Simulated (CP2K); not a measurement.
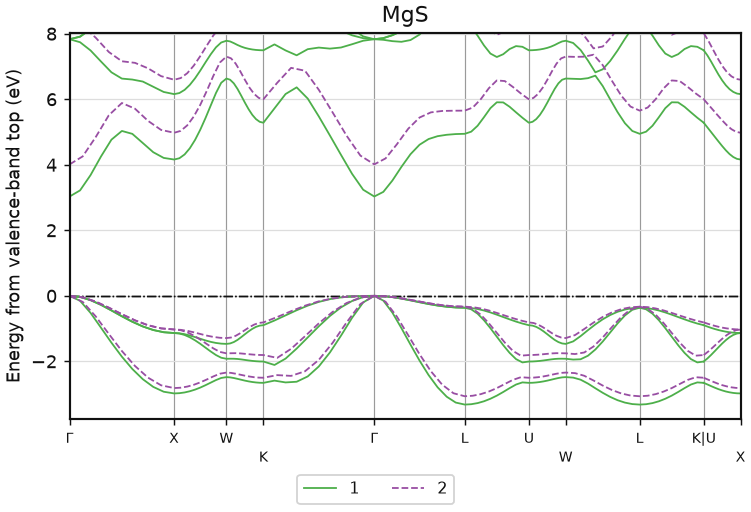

Band structures of zincblende MgS, space group F-43m (No. 216), 2 atoms in the primitive cell (cubic a = 5.666 Å), by two methods on the same cell. Each is counted from its own valence-band top.

Which curve is which? The methods: LDA, TB-mBJ.

Answer. 1 is LDA; 2 is TB-mBJ. LDA gives a gap of 3.03 eV along the path and TB-mBJ gives a gap of 4.01 eV along the path.

Settings. LDA: GTH_POTENTIALS S GTH-PADE-q6, Mg GTH-PADE-q10; TZVP-MOLOPT-PBE-GTH basis, no spin polarisation, no spin-orbit coupling, 8×8×8 k mesh, Fermi-Dirac smearing of 0.01 eV (CP2K). TB-mBJ: POTENTIAL_UZH S GTH-PBE-q6, Mg GTH-PBE-q10; TZVP-MOLOPT-PBE-GTH basis, no spin polarisation, no spin-orbit coupling, 8×8×8 k mesh, Fermi-Dirac smearing of 0.1 eV (CP2K 2026.2).

Bands are joined in order of energy. The basis of atomic orbitals isn't converged, which shifts gaps and empty levels. The usual form of MgS is rocksalt. LDA, GGA and most meta-GGA functionals understate gaps. TB-mBJ: this is a model potential without an energy functional, so only levels have meaning. TB-mBJ: the potentials were made for another functional. TB-mBJ: with pseudopotentials the parameter c of TB-mBJ lacks the core density, which can leave the gap too small.

Wall-clock times with 2 atoms in the input: LDA band structure, 11 s; TB-mBJ band structure, 60 s. They ran on one thread of Arm Neoverse V2. Launch command: `OMP_NUM_THREADS=1 cp2k.psmp -i mgs_bands.inp -o mgs_bands.out`. This isn't a like-for-like benchmark. The hosts were shared with other jobs.
